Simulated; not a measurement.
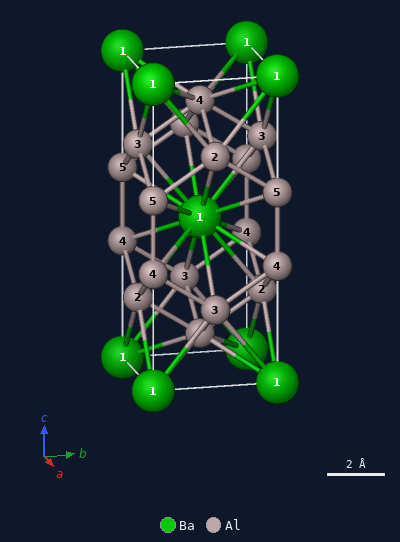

The structure as given in the input (ball-and-stick view of the cell 2 times as large as that of the calculation, set on its symmetry axes, seen slightly off an axis; atoms are numbered from 1 in the order of the input).

# Run report: BaAl4, single-point calculation

System: BaAl4 (I4/mmm, 5 atoms in the cell).
Method: DFT PBE, scalar-relativistic, plane waves, PAW; levels and slopes on a dense k mesh at the converged density, no spin polarisation.

The structure derives from a Materials Project entry. Figures and captions count atoms from 1; the log counts them from 0 in places.

Input file:
```yaml
crystal:
  lattice:
    - [-2.2816441538, 2.2816441538, 5.6775412983]
    - [2.2816441538, -2.2816441538, 5.6775412983]
    - [2.2816441538, 2.2816441538, -5.6775412983]
  atoms:
    - { symbol: Ba, position: [0.0, 0.0, 0.0] }
    - { symbol: Al, position: [0.25, 0.75, 0.5] }
    - { symbol: Al, position: [0.75, 0.25, 0.5] }
    - { symbol: Al, position: [0.38006012, 0.38006012, 0.0] }
    - { symbol: Al, position: [0.61993988, 0.61993988, 0.0] }
basis:
  ecutwfc: 420
kpoints:
  mp_grid: { grid: [12, 12, 12] }
hamiltonian:
  xc: pbe
scf:
  occupations: { method: gaussian, width: 0.05 }
output:
  forces: true
  eigenvalues: true
  eigenstates:
    nscf_kmesh: { grid: [28, 28, 28] }
    top_band: c6
    de_dk: true
    localisation: true
  stress: true
checkpoint:
  write: ck
  compress: false
  write_wavefunctions: false
  write_every: 100000
```

Machine: 2 threads of Intel Xeon @ 2.10GHz (Emerald Rapids), 189 GiB of memory available, shared host.

Run as:
```bash
dft run input.yaml --threads 2 --pin off --max-ram 5120MiB --backend cpu --events-out ev --progress --plain --runs-dir out
```

Log:
```
basis.fft_grid_basis auto: the FFT boxes are laid along the combinations [[1, 0, 1], [0, 1, 1], [0, 0, 1]] of the cell's own vectors, 4.563, 4.563 and 6.530 Å long. The dense box has 32×32×45 points. Along the cell's own vectors, as sized, it would have 45×45×45, 1.98 times as many. Of the 16 symmetry operations that the crystal satisfies within crystal.symmetry.tolerance (time reversal apart; of a slab, those that keep its plane) the dense box along the cell's own vectors carries 16, and the one as laid loses 12 of those. basis.fft_grid_basis: typed keeps the cell's own vectors: state it where this run's energies or levels are differenced outside the engine with another run's, or held beside a run that keeps those vectors.
Engine: dft, x86_64-unknown-linux-gnu
Pseudopotentials: kind: paw
Pseudopotential: Ba, paw, valence charge 10, recommended cutoff 420 eV (normal), Ba.paw
Pseudopotential: Al, paw, valence charge 3, recommended cutoff 420 eV (normal), Al.paw
Functional definition: PBE
  parameter kappa = 0.804
  parameter beta = 0.06672455060314922
  exchange = pbe_x(kappa = kappa, mu = beta*pi^2/3)
  correlation = pbe_c(beta = beta)
Crystal: 5 atoms, lattice volume = 118.227 Å³
Basis set: ecut = 420 eV, 2339 PW (Γ), FFT grids on a1+a3, a2+a3, a3, exchange–correlation on 64×64×90 points (8 copies of the dense FFT grid, shifted against one another)
Bands: 16, of which v1, the nominal top of the filled ones, is band 11 counted from 1 (10 counted from 0)
Symmetry: 16 space group operations
Space group: I4/mmm (ITA 139), of the structure as read, at distance tolerance 4.9e-5 Å
k-points: 163 of 1728
Non-local potential: Ba, projectors of the file, l = 0: 3, l = 1: 2, l = 2: 2, l = 3: 2
Non-local potential: Al, projectors of the file, l = 0: 2, l = 1: 2, l = 2: 1
PAW form: soft (Blöchl's): semilocal exchange-correlation on the pseudo side does not see the compensation charge
PAW one-centre angular grid: Ba, 194 points (default); XC on 64 Gauss nodes
PAW one-centre angular grid: Al, 110 points (default); XC on 64 Gauss nodes
Initial density: superposition of atomic densities (neutral atoms: chi_scale 0, normalization atom), corrected by the library's trained network
Initial wavefunctions: pseudopotential atomic-orbital guess
Functional: x = pbe(κ = 0.804, μ = 0.2195149727645171), c = pbe(β = 0.06672455060314922)
SCF iter   1: F=—  HF=-8100.800216 eV  |F-HF|=—  |Δ(HF+E_count)|=         —  Δρ=1.24e-3  dr2=3.69e-3  ethr=1.77e-3  ⟨swp⟩=8.1  Hψ=19258  notcnv=0
preconditioner: auto → Kerker (q_TF=auto, 2.061 Å⁻¹)  [metal: Δε(μ)=0.020 eV  Ē_g=8.314 eV  σ=0.050 eV  W_gap=0.22  n_scr=14 (ndim 8)  ℏωp=15.3 eV  f_vac=0.000  D(μ)=1.14/eV (n_scr^D=2)]
SCF iter   2: F=—  HF=-8100.799706 eV  |F-HF|=—  |Δ(HF+E_count)|=   5.11e-4  Δρ=7.57e-4  dr2=1.27e-3  ethr=1.68e-5  ⟨swp⟩=2.0  Hψ=4808  notcnv=0
SCF iter   3: F=—  HF=-8100.799477 eV  |F-HF|=—  |Δ(HF+E_count)|=   2.29e-4  Δρ=1.86e-4  dr2=8.47e-5  ethr=5.77e-6  ⟨swp⟩=2.5  Hψ=3530  notcnv=0
SCF iter   4: F=—  HF=-8100.799443 eV  |F-HF|=—  |Δ(HF+E_count)|=   3.39e-5  Δρ=6.78e-5  dr2=8.90e-6  ethr=3.85e-7  ⟨swp⟩=2.6  Hψ=3562  notcnv=0
SCF iter   5: F=—  HF=-8100.799442 eV  |F-HF|=—  |Δ(HF+E_count)|=   8.02e-7  Δρ=1.23e-5  dr2=3.84e-7  ethr=4.05e-8  ⟨swp⟩=2.9  Hψ=3942  notcnv=0
SCF iter   6: F=—  HF=-8100.799442 eV  |F-HF|=—  |Δ(HF+E_count)|=   1.82e-7  Δρ=2.62e-6  dr2=8.29e-9  ethr=1.75e-9  ⟨swp⟩=2.5  Hψ=3913  notcnv=0
SCF iter   7: F=—  HF=-8100.799442 eV  |F-HF|=—  |Δ(HF+E_count)|=   1.79e-9  Δρ=5.07e-7  dr2=6.14e-10  ethr=3.77e-11  ⟨swp⟩=2.1  Hψ=4226  notcnv=0
SCF iter   8: F=—  HF=-8100.799442 eV  |F-HF|=—  |Δ(HF+E_count)|=  2.18e-11  Δρ=1.30e-7  dr2=6.09e-11  ethr=2.79e-12  ⟨swp⟩=2.1  Hψ=3353  notcnv=0
SCF iter   9: F=-8100.799442 eV  HF=-8100.799442 eV  |F-HF|=6.37e-12  |Δ(HF+E_count)|=  1.00e-11  Δρ=4.56e-8  dr2=6.88e-12  ethr=1.00e-12  ⟨swp⟩=8.4  Hψ=13761  notcnv=0
SCF 1 converged in 9 iterations: F = -8100.799442 eV  dr2 = 6.88e-12
  greatest PAW one-centre occupation: 0.955 electrons in one spin orbital (limit 2), on the Ba atom at site 0 (counted from 0), in its partial waves of l = 0
NSCF: frozen V_eff on 1639 k-points
SCF converged after 9 iterations
Free energy (F): -8100.799442 eV
Harris-Foulkes:  -8100.799442 eV  (|F-HF|=6.37e-12)
Internal energy: -8100.797971 eV  (E = F + TS)
E sigma→0 (E₀):  -8100.798707 eV
Entropy (-TS):   -0.001472 eV (-0.294 meV/atom)
Fermi energy:    7.258281 eV
--- Per-component energies (eV) ---
  E_band       = -22.098938
  E_kinetic    = 255.603039
  E_local      = -297.913713  (includes V_loc(G=0)·N_el)
  E_nonlocal   = 99.544226
  E_hartree    = 110.066793
  E_xc         = -324.837977
  E_vxc        = -248.667644  (∫ρ·V_xc dr)
  E_paw        = -7095.632082  (= ΣΔE_a)
  E_vpaw       = -50.798389  (= ΣTr[D̂ρ^β])
  E_aug_tail   = -0.000010  (compensation charges beyond the density's cutoff)
  E_ewald      = -847.628246
  E_smearing   = -0.001472  (= −TS)
  E_closure    = -0.000000  (closes the sum)
  Σ components = -8100.799442   (vs F -8100.799442, Δ=0.00e0)
--- Forces (eV/Å), atoms counted from 1 ---
  atom   1  Ba     0.00000000     0.00000000     0.00000000
  atom   2  Al     0.00000000    -0.00000000     0.00000000
  atom   3  Al    -0.00000000     0.00000000     0.00000000
  atom   4  Al     0.00000000     0.00000000     0.11458722
  atom   5  Al     0.00000000     0.00000000    -0.11458722
  max |Σ_I F_I| component: 2.78e-17 eV/Å
--- Stress (GPa, compression-positive) ---
        0.160051       0.000000       0.000000
        0.000000       0.160051       0.000000
        0.000000      -0.000000      -0.147679
  P = ⅓ Tr σ = 0.0575 GPa (0.575 kbar)
--- Band table (eV; the first three rows and the last of 163) ---
  k-point 0: bands = ["-20.3287", "-5.7482", "-5.5500", "-5.5500", "-1.5246", "3.1274", "3.3380", "5.0447", "5.0447", "5.6530", "6.8137", "7.9868", "7.9868", "8.3044", "10.2583", "11.1589"]
  k-point 1: bands = ["-20.3269", "-5.7421", "-5.5787", "-5.5670", "-1.4056", "2.9967", "3.4299", "4.2716", "5.1527", "6.6015", "6.6033", "7.3287", "8.3852", "8.4517", "10.4328", "11.3266"]
  k-point 2: bands = ["-20.3221", "-5.7262", "-5.6471", "-5.6129", "-1.0681", "2.7352", "3.4358", "3.6059", "5.3218", "6.2952", "6.3247", "7.9609", "8.9312", "9.2388", "9.7220", "10.7325"]
  k-point 162: bands = ["-20.3281", "-5.8513", "-5.5549", "-5.5549", "-0.7196", "0.8589", "5.0363", "5.2795", "5.2795", "6.9325", "7.1077", "8.2062", "8.2062", "8.9359", "9.1146", "9.8467"]
--- Fermi surface from the table of eigenstates, both spin states counted (twice the sheets' area in a run without spin) ---
  How far the three rows differ hints at the mesh's error and does not bound it.
  reading                E - E_F (eV)   area (Å⁻²)  resistivity times mean free path along x, y, z (Ω·m²), under one mean free path over the surface
  by tetrahedra                0.0278       10.511  2.5100e-15  2.5100e-15  4.2619e-15
  by the states' slopes        0.0204       12.755  1.8725e-15  1.8725e-15  5.4482e-15
  on every second point        0.0537        8.532  3.3739e-15  3.3739e-15  4.0901e-15
```

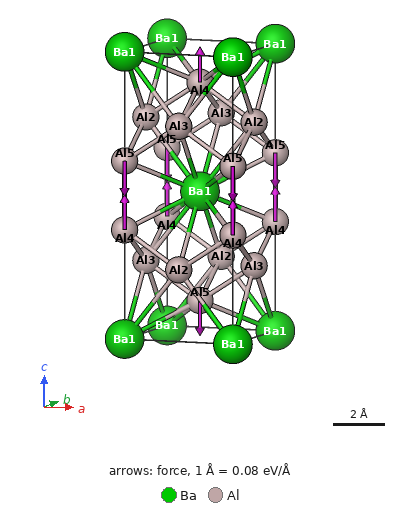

Forces on the atoms as pink arrows (ball-and-stick view of the cell 2 times as large as that of the calculation, set on its symmetry axes, seen slightly off an axis; atoms are numbered from 1 in the order of the input). The largest act on Al4, Al5 (0.11 eV/Å). The geometry is not a stationary point of this energy.

Results in brief:

```json
{"quantity": "outcome", "value": "converged"}
{"quantity": "space group (tolerance 0.01 Å)", "value": "I4/mmm (139)"}
{"quantity": "electrons treated", "value": "22"}
{"quantity": "free energy", "value": "−8100.7994 eV"}
{"quantity": "Fermi energy", "value": "7.258 eV"}
{"quantity": "pressure", "value": "0.06 GPa"}
{"quantity": "largest force (length of the vector)", "value": "0.115 eV/Å"}
{"quantity": "wall time", "value": "2.1 min (CPU time 3.8 min)"}
{"quantity": "peak memory", "value": "1.7 GiB"}
```
